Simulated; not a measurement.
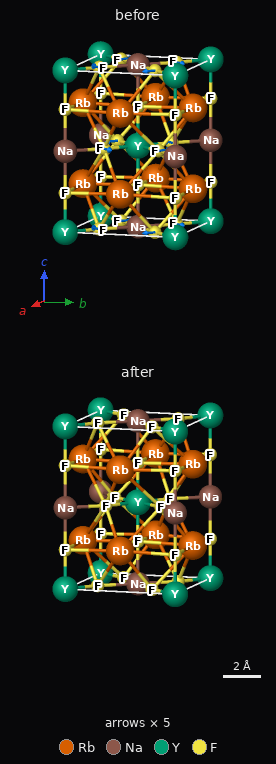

The structure of a crystal of Rb2NaYF6 (set up in I4/m) before (top) and after (bottom) a relaxation, at one scale. The blue arrows give the displacements (the part carried along by the change of the cell is left out), magnified 5 times.

Style: ball-and-stick. Shown: the conventional cell (2 times the calculation's cell), slightly off an axis. Lengths and directions refer to the drawn axes.

Case: mode 1 (-49.4 1/cm) frozen in at 0.15 Å; cell and atoms relaxed.

The calculation used an electronic-structure code, DFT PBE, scalar-relativistic, plane waves, PAW. Set-up: plane-wave cutoff 420 eV; k-point mesh 6 × 6 × 6; occupations gaussian; smearing width 0.05 eV; no spin polarisation; cell and atoms relaxed; force threshold 0.008 eV/Å; at most 80 steps.

Question: What changed between the two?

Answer: The energy falls by 1.1 meV per atom in 6 accepted moves (8 points after the start). Largest force component: 0.048 eV/Å at the start, 0.0014 eV/Å at the end. The pressure goes from −0.06 to 0.00 GPa. The line search rejected the trial step at point 6 of the run, counted from 0. The SCF was repeated once at an unchanged geometry on a basis and grid sized afresh for the cell, which shifted the energy by less than 0.05 meV per atom at most. The largest moves relative to the cell, 0.17 Å, are those of F atoms. Rb and Y and Na stay in place. The drawn cell changes at constant volume: a = b 6.367 → 6.349 Å (−0.3 %), c 9.005 → 9.058 Å (+0.6 %). Near-neighbour distances that change, for instance: F–Rb 3.292 → 3.421 Å, F–Rb 3.080 → 2.974 Å, F–Na 2.330 → 2.352 Å, F–Rb 3.185 → 3.175 Å. Among the angles between lasting bonds that change: Na–F–Y 172.4° → 163.8°, Rb–F–Rb 93.9° → 99.2°, Rb–F–Rb 175.3° → 171.3°. The space group stays I4/m (No. 87). The run took 93 s on 2 threads of Arm Neoverse V1, with other jobs on the host, peak memory 0.63 GiB.
